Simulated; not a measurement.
**Nudged elastic band of MgSi$_{32}$ (charge +2) (part 3 of 3)**

The same run, continued: MgSi$_{32}$ (defect cell, 33 atoms in the cell, total charge +2); DFT PBE, scalar-relativistic, plane waves, PAW, no spin polarisation; cutoff 420 eV, 2×2×2 k-mesh, Gaussian smearing of 0.02 eV. The structure derives from a Materials Project entry. It belongs to a series of runs on one base structure; here: climbing-image band for the jump of Mg by 3.18 A.

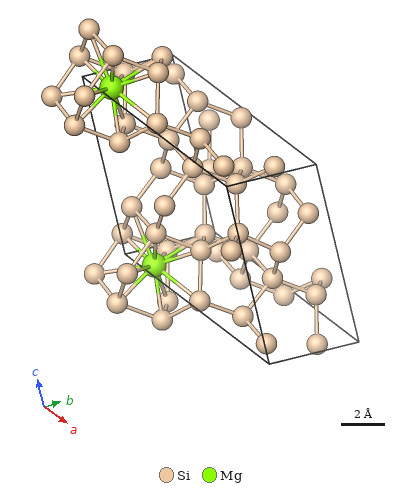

The input geometry (ball-and-stick view of the cell of the calculation, seen at an oblique angle; bonded neighbours outside the cell are drawn too).

The last band as extended XYZ, continued
```
33
Lattice="0.0000 -6.6706 6.3650 -0.0000 6.6706 6.3650 -7.7026 -0.0000 -6.3650" Properties=species:S:1:pos:R:3:forces:R:3 image=3 energy=-22280.03343
Si   -5.7807   -1.1138    0.3708    0.0009  -0.0016   0.0004
Si   -1.9218   -1.1138    6.7358   -0.0008  -0.0016   0.0004
Si   -3.8526    2.2251    0.3779    0.0027   0.0028   0.0013
Si   -3.8499    2.2251    6.7429   -0.0027   0.0029   0.0013
Si   -5.7643   -1.1118    6.7696    0.0017  -0.0018  -0.0061
Si    0.0000   -4.4375    6.7717    0.0000  -0.0025  -0.0028
Si    0.0000    2.2117    6.7142    0.0000   0.0014  -0.0040
Si   -1.9383   -1.1118    0.4046   -0.0017  -0.0019  -0.0062
Si   -3.9562   -2.2611    3.6355    0.0013   0.0015   0.0035
Si    0.0000   -2.0886   10.0133    0.0000   0.0031   0.0000
Si   -2.0900    1.2066    3.5942   -0.0055   0.0008   0.0065
Si   -1.9205    1.0911    9.9802    0.0023  -0.0001   0.0005
Si   -3.7463    4.4095    3.6355   -0.0014   0.0015   0.0035
Si   -5.6126    1.2066   -2.7708    0.0056   0.0008   0.0065
Si   -5.7821    1.0911    3.6152   -0.0023  -0.0001   0.0005
Si    0.0000   -2.4270    3.5857    0.0000  -0.0113   0.0015
Si   -5.7821   -1.0911    2.7498   -0.0023   0.0001  -0.0005
Si   -1.9204   -1.0911    9.1148    0.0023   0.0001  -0.0005
Si   -3.9563    2.2611    2.7295    0.0014  -0.0015  -0.0035
Si   -3.7463   -4.4095    2.7295   -0.0013  -0.0015  -0.0035
Si   -5.6126   -1.2066   -3.5942    0.0055  -0.0008  -0.0065
Si    0.0000    2.4270    2.7793    0.0000   0.0113  -0.0015
Si    0.0000    2.0886    9.0817    0.0000  -0.0031   0.0000
Si   -2.0899   -1.2066    2.7708   -0.0056  -0.0008  -0.0065
Si   -3.8526   -2.2251    5.9871    0.0027  -0.0029  -0.0013
Si    0.0000    4.4590    6.0159    0.0000  -0.0014   0.0040
Si   -1.9383    1.1118    5.9605   -0.0017   0.0018   0.0061
Si   -1.9218    1.1138   -0.3708   -0.0009   0.0016  -0.0004
Si   -3.8499   -2.2251   -0.3779   -0.0027  -0.0028  -0.0013
Si   -5.7643    1.1118   -0.4046    0.0017   0.0019   0.0062
Si   -5.7807    1.1138    5.9942    0.0008   0.0016  -0.0004
Si    0.0000   -2.2331    5.9583    0.0000   0.0025   0.0028
Mg    0.0000    0.0000    3.1825    0.0000   0.0000   0.0000
33
Lattice="0.0000 -6.6706 6.3650 -0.0000 6.6706 6.3650 -7.7026 -0.0000 -6.3650" Properties=species:S:1:pos:R:3:forces:R:3 image=4 energy=-22280.44762
Si   -5.7795   -1.1141    0.3817    0.0031  -0.0047  -0.0115
Si   -1.9230   -1.1140    6.7467   -0.0031  -0.0048  -0.0115
Si   -3.8502    2.2305    0.3815    0.0102   0.0132  -0.0254
Si   -3.8525    2.2305    6.7465   -0.0102   0.0132  -0.0254
Si   -5.7676   -1.1120    6.7727   -0.0066  -0.0035  -0.0366
Si    0.0000   -4.4417    6.7739    0.0000  -0.0149  -0.0340
Si    0.0000    2.2132    6.7195    0.0000   0.0045  -0.0261
Si   -1.9350   -1.1120    0.4077    0.0066  -0.0035  -0.0367
Si   -3.9264   -2.2395    3.6322    0.0708   0.0500  -0.0452
Si    0.0000   -2.1218   10.0106    0.0000  -0.0748  -0.0466
Si   -2.0942    1.2119    3.5589   -0.0140   0.0112  -0.1107
Si   -1.9222    1.0857    9.9896    0.0005  -0.0153  -0.0157
Si   -3.7762    4.4311    3.6321   -0.0709   0.0501  -0.0452
Si   -5.6084    1.2119   -2.8061    0.0141   0.0112  -0.1107
Si   -5.7804    1.0857    3.6246   -0.0005  -0.0153  -0.0158
Si    0.0000   -2.4295    3.5545    0.0000  -0.0147  -0.1047
Si   -5.7838   -1.0988    2.7633   -0.0051  -0.0188  -0.0076
Si   -1.9188   -1.0988    9.1284    0.0051  -0.0188  -0.0075
Si   -3.9712    2.2755    2.7346   -0.0339   0.0295  -0.0317
Si   -3.7314   -4.3951    2.7346    0.0339   0.0295  -0.0317
Si   -5.6589   -1.1787   -3.6033   -0.1074   0.0654  -0.0598
Si    0.0000    2.3786    2.7709    0.0000  -0.1112  -0.0546
Si    0.0000    2.0740    9.0882    0.0000  -0.0382  -0.0267
Si   -2.0436   -1.1788    2.7617    0.1074   0.0655  -0.0598
Si   -3.8542   -2.2200    5.9880   -0.0035   0.0074  -0.0344
Si    0.0000    4.4597    6.0149    0.0000  -0.0002  -0.0360
Si   -1.9416    1.1131    5.9578   -0.0105   0.0037  -0.0415
Si   -1.9216    1.1122   -0.3643    0.0002  -0.0044  -0.0233
Si   -3.8483   -2.2200   -0.3770    0.0035   0.0074  -0.0344
Si   -5.7610    1.1131   -0.4073    0.0105   0.0037  -0.0414
Si   -5.7810    1.1122    6.0007   -0.0002  -0.0044  -0.0233
Si    0.0000   -2.2359    5.9587    0.0000  -0.0097  -0.0376
Mg    0.0000   -0.0005    3.7373   -0.0001  -0.0083   1.2532
33
Lattice="0.0000 -6.6706 6.3650 -0.0000 6.6706 6.3650 -7.7026 -0.0000 -6.3650" Properties=species:S:1:pos:R:3:forces:R:3 image=5 energy=-22281.20622
Si   -5.7777   -1.1134    0.3919    0.0036  -0.0017  -0.0117
Si   -1.9249   -1.1134    6.7569   -0.0036  -0.0017  -0.0117
Si   -3.8362    2.2429    0.3905    0.0300   0.0238  -0.0114
Si   -3.8664    2.2429    6.7556   -0.0299   0.0238  -0.0114
Si   -5.7748   -1.1120    6.7768   -0.0137  -0.0022  -0.0266
Si    0.0000   -4.4636    6.7813    0.0000  -0.0471  -0.0170
Si    0.0000    2.2167    6.7283    0.0000   0.0071  -0.0148
Si   -1.9278   -1.1120    0.4118    0.0137  -0.0023  -0.0266
Si   -3.8894   -2.2154    3.6181    0.0727   0.0467  -0.0599
Si    0.0000   -2.1655    9.9951    0.0000  -0.0833  -0.0625
Si   -2.0594    1.1954    3.5265    0.0704  -0.0344  -0.0911
Si   -1.9236    1.0829    9.9870    0.0000  -0.0067  -0.0370
Si   -3.8132    4.4552    3.6181   -0.0727   0.0467  -0.0600
Si   -5.6432    1.1954   -2.8385   -0.0704  -0.0344  -0.0910
Si   -5.7790    1.0829    3.6220    0.0000  -0.0067  -0.0370
Si    0.0000   -2.3889    3.5266    0.0000   0.0796  -0.0837
Si   -5.7852   -1.1084    2.7748   -0.0029  -0.0198  -0.0111
Si   -1.9173   -1.1084    9.1398    0.0028  -0.0198  -0.0111
Si   -3.9644    2.2800    2.7478    0.0124   0.0066  -0.0090
Si   -3.7383   -4.3906    2.7478   -0.0124   0.0066  -0.0090
Si   -5.7208   -1.1420   -3.5941   -0.1252   0.0735  -0.0131
Si    0.0000    2.3111    2.7809    0.0000  -0.1391  -0.0078
Si    0.0000    2.0838    9.1009    0.0000   0.0151  -0.0124
Si   -1.9818   -1.1420    2.7709    0.1252   0.0735  -0.0131
Si   -3.8564   -2.2115    5.9809   -0.0045   0.0145  -0.0456
Si    0.0000    4.4586    6.0009    0.0000  -0.0038  -0.0560
Si   -1.9608    1.1255    5.9620   -0.0408   0.0253  -0.0249
Si   -1.9227    1.1075   -0.3696   -0.0017  -0.0115  -0.0428
Si   -3.8462   -2.2115   -0.3841    0.0044   0.0146  -0.0456
Si   -5.7418    1.1255   -0.4030    0.0408   0.0253  -0.0249
Si   -5.7800    1.1075    5.9955    0.0017  -0.0115  -0.0428
Si    0.0000   -2.2591    5.9681    0.0000  -0.0505  -0.0181
Mg    0.0000   -0.0010    4.2775   -0.0001  -0.0063   1.0405
33
Lattice="0.0000 -6.6706 6.3650 -0.0000 6.6706 6.3650 -7.7026 -0.0000 -6.3650" Properties=species:S:1:pos:R:3:forces:R:3 image=6 energy=-22281.52493
Si   -5.7713   -1.1128    0.4033    0.0091  -0.0021   0.0026
Si   -1.9312   -1.1129    6.7684   -0.0118  -0.0035   0.0030
Si   -3.7857    2.2706    0.4109    0.0108   0.0001   0.0060
Si   -3.9171    2.2709    6.7761   -0.0099   0.0000   0.0058
Si   -5.7828   -1.1160    6.7703   -0.0103  -0.0007   0.0079
Si    0.0001   -4.5300    6.7938   -0.0018  -0.0049   0.0016
Si   -0.0004    2.2405    6.7481    0.0014   0.0002  -0.0029
Si   -1.9193   -1.1163    0.4052    0.0088   0.0013   0.0080
Si   -3.8558   -2.1978    3.5905    0.0042  -0.0025  -0.0024
Si    0.0003   -2.2111    9.9531   -0.0011   0.0050   0.0141
Si   -2.0078    1.1620    3.5472    0.0108   0.0020   0.0100
Si   -1.9244    1.0909    9.9526   -0.0059   0.0029   0.0061
Si   -3.8468    4.4730    3.5905   -0.0011  -0.0040  -0.0004
Si   -5.6954    1.1622   -2.8179   -0.0099   0.0007   0.0113
Si   -5.7782    1.0911    3.5875    0.0058   0.0029   0.0066
Si    0.0000   -2.3214    3.5442    0.0010   0.0013   0.0012
Si   -5.7826   -1.1164    2.7778   -0.0123   0.0007  -0.0090
Si   -1.9195   -1.1168    9.1430    0.0109   0.0025  -0.0092
Si   -3.9175    2.2707    2.7711   -0.0106   0.0007  -0.0034
Si   -3.7854   -4.4001    2.7712    0.0116   0.0008  -0.0039
Si   -5.7714   -1.1131   -3.5853    0.0105  -0.0008  -0.0053
Si   -0.0004    2.2409    2.7990    0.0015  -0.0025   0.0039
Si    0.0000    2.1405    9.1183   -0.0016  -0.0093  -0.0012
Si   -1.9310   -1.1131    2.7798   -0.0134  -0.0024  -0.0061
Si   -3.8560   -2.1975    5.9578    0.0044  -0.0013   0.0007
Si    0.0003    4.4596    5.9602   -0.0012   0.0036  -0.0156
Si   -2.0077    1.1618    5.9997    0.0090   0.0034  -0.0078
Si   -1.9246    1.0912   -0.4049   -0.0042   0.0016  -0.0065
Si   -3.8466   -2.1973   -0.4072   -0.0014  -0.0030  -0.0013
Si   -5.6955    1.1621   -0.3652   -0.0083   0.0018  -0.0092
Si   -5.7780    1.0914    5.9601    0.0041   0.0016  -0.0069
Si    0.0000   -2.3209    6.0031    0.0012  -0.0028   0.0026
Mg    0.0000   -0.0033    4.7733   -0.0004   0.0067  -0.0001
```

This output came from the following input.

The input
```yaml
crystal:
  lattice:
    - [1.0e-10, -6.6706137337, 6.3650227274]
    - [-1.0e-10, 6.6706137337, 6.3650227274]
    - [-7.7025612697, -1.0e-10, -6.3650227274]
  atoms:
    - { symbol: Si, position: [0.4886732451, 0.3250861676, 0.75014012] }
    - { symbol: Si, position: [0.7385498812, 0.5749364276, 0.2498638923] }
    - { symbol: Si, position: [0.1175910411, 0.4469837195, 0.5006063338] }
    - { symbol: Si, position: [0.61696726, 0.9464002891, 0.4993831888] }
    - { symbol: Si, position: [0.9854549706, 0.8112893153, 0.7393482009] }
    - { symbol: Si, position: [0.854464808, 0.2023906236, -4.0944e-06] }
    - { symbol: Si, position: [0.3660951626, 0.6975483441, 4.52892e-05] }
    - { symbol: Si, position: [0.2460818248, 0.0718701634, 0.2605742823] }
    - { symbol: Si, position: [0.7067676284, 0.3663972018, 0.5085515567] }
    - { symbol: Si, position: [0.9441572658, 0.6232720453, 5.678e-07] }
    - { symbol: Si, position: [0.3235678381, 0.4904279219, 0.2507187272] }
    - { symbol: Si, position: [0.8227355016, 0.9901027532, 0.2492608635] }
    - { symbol: Si, position: [0.1982243935, 0.8578197338, 0.4914065429] }
    - { symbol: Si, position: [0.0728511829, 0.2397225143, 0.749299975] }
    - { symbol: Si, position: [0.5734671123, 0.7408823569, 0.7507937313] }
    - { symbol: Si, position: [0.4480610369, 0.1121279378, -5.67663e-05] }
    - { symbol: Si, position: [0.6750339523, 0.5114968083, 0.7501638937] }
    - { symbol: Si, position: [0.9248806417, 0.7613183528, 0.2498300687] }
    - { symbol: Si, position: [0.3035230666, 0.6329638958, 0.5005789549] }
    - { symbol: Si, position: [0.8029153812, 0.1323904541, 0.4994090544] }
    - { symbol: Si, position: [0.1781114695, 0.0039201995, 0.7393341353] }
    - { symbol: Si, position: [0.0475863463, 0.3955901614, -5.678e-07] }
    - { symbol: Si, position: [0.5524299479, 0.8839021636, 4.32141e-05] }
    - { symbol: Si, position: [0.4387666636, 0.2645356323, 0.2605800561] }
    - { symbol: Si, position: [0.8836538103, 0.5432221449, 0.4914574262] }
    - { symbol: Si, position: [0.1378188887, 0.8019441524, -5.19776e-05] }
    - { symbol: Si, position: [0.509130556, 0.6764278926, 0.2492322802] }
    - { symbol: Si, position: [0.0102722965, 0.177090985, 0.2507290233] }
    - { symbol: Si, position: [0.3921726796, 0.051777043, 0.5085096876] }
    - { symbol: Si, position: [0.2599096358, 0.4272567117, 0.7508275291] }
    - { symbol: Si, position: [0.7595374862, 0.9263736963, 0.74928438] }
    - { symbol: Si, position: [0.6267719254, 0.3058634638, 6.7207e-06] }
    - { symbol: Mg, position: [0.1247819234, 0.1252787954, -5.2498e-06] }
total_charge: 2
basis:
  ecutwfc: 420
  xc_grid: 2
kpoints:
  mp_grid: { grid: [2, 2, 2], shift: [0.5, 0.5, 0.5] }
hamiltonian:
  xc: pbe
scf:
  occupations: { method: gaussian, width: 0.02 }
output:
  forces: true
neb:
  images: 5
  f_tol: 0.05
  max_iterations: 70
  order_check: false
  final_atoms:
    - { symbol: Si, position: [0.4897277035, 0.322909015, 0.7492709767] }
    - { symbol: Si, position: [0.7404625138, 0.5736263037, 0.25071562] }
    - { symbol: Si, position: [0.1078273204, 0.448222957, 0.4914903124] }
    - { symbol: Si, position: [0.6163461897, 0.9567778551, 0.5085425738] }
    - { symbol: Si, position: [0.990869444, 0.8235721074, 0.7507677198] }
    - { symbol: Si, position: [0.8732280746, 0.1941365362, -6.7207e-06] }
    - { symbol: Si, position: [0.3621811113, 0.6980558476, 5.19776e-05] }
    - { symbol: Si, position: [0.2400903642, 0.0727432883, 0.2491724709] }
    - { symbol: Si, position: [0.6970846188, 0.3676095459, 0.5005909456] }
    - { symbol: Si, position: [0.9475700521, 0.6160978364, -4.32141e-05] }
    - { symbol: Si, position: [0.3218885305, 0.4960798005, 0.2606658647] }
    - { symbol: Si, position: [0.8249660477, 0.9885031917, 0.2498361063] }
    - { symbol: Si, position: [0.1964769334, 0.8670361042, 0.4994210451] }
    - { symbol: Si, position: [0.0612333364, 0.2354643677, 0.7394199439] }
    - { symbol: Si, position: [0.5751193583, 0.7386816472, 0.7501699313] }
    - { symbol: Si, position: [0.4524136537, 0.1044098386, 5.678e-07] }
    - { symbol: Si, position: [0.6772644984, 0.5098972468, 0.7507391365] }
    - { symbol: Si, position: [0.9265328877, 0.7591176431, 0.2492062687] }
    - { symbol: Si, position: [0.3017756065, 0.6421802662, 0.5085934571] }
    - { symbol: Si, position: [0.7932323716, 0.1336027982, 0.4914484433] }
    - { symbol: Si, position: [0.1764321619, 0.0095720781, 0.7492812728] }
    - { symbol: Si, position: [0.0519389631, 0.3878720622, 5.67663e-05] }
    - { symbol: Si, position: [0.5558427342, 0.8767279547, -5.678e-07] }
    - { symbol: Si, position: [0.4271488171, 0.2602774857, 0.250700025] }
    - { symbol: Si, position: [0.88303274, 0.5535997109, 0.5006168112] }
    - { symbol: Si, position: [0.1339048374, 0.8024516559, -4.52892e-05] }
    - { symbol: Si, position: [0.5145450294, 0.6887106847, 0.2606517991] }
    - { symbol: Si, position: [0.0113267549, 0.1749138324, 0.24985988] }
    - { symbol: Si, position: [0.3824089589, 0.0530162805, 0.4993936662] }
    - { symbol: Si, position: [0.2539181752, 0.4281298366, 0.7394257177] }
    - { symbol: Si, position: [0.7614501188, 0.9250635724, 0.7501361077] }
    - { symbol: Si, position: [0.645535192, 0.2976093764, 4.0944e-06] }
    - { symbol: Mg, position: [0.3752180766, 0.3747212046, 5.2498e-06] }
```

Run as:
```bash
dft run input.yaml --threads 4 --pin off --max-ram 8192MiB --backend cpu --events-out ev --progress --plain --runs-dir out
```

Key numbers

- outcome: converged
- highest image above the start: 1.492 eV
- highest image above the end: 1.492 eV
- electrons treated: 136
- hardware: 4 threads of Arm Neoverse V1, 24 GiB of memory available, shared host
- wall time: 5 min (CPU time 14 min)
- peak memory: 2.9 GiB

Notes

Whether the highest image is a saddle point, and of what order, was not checked.
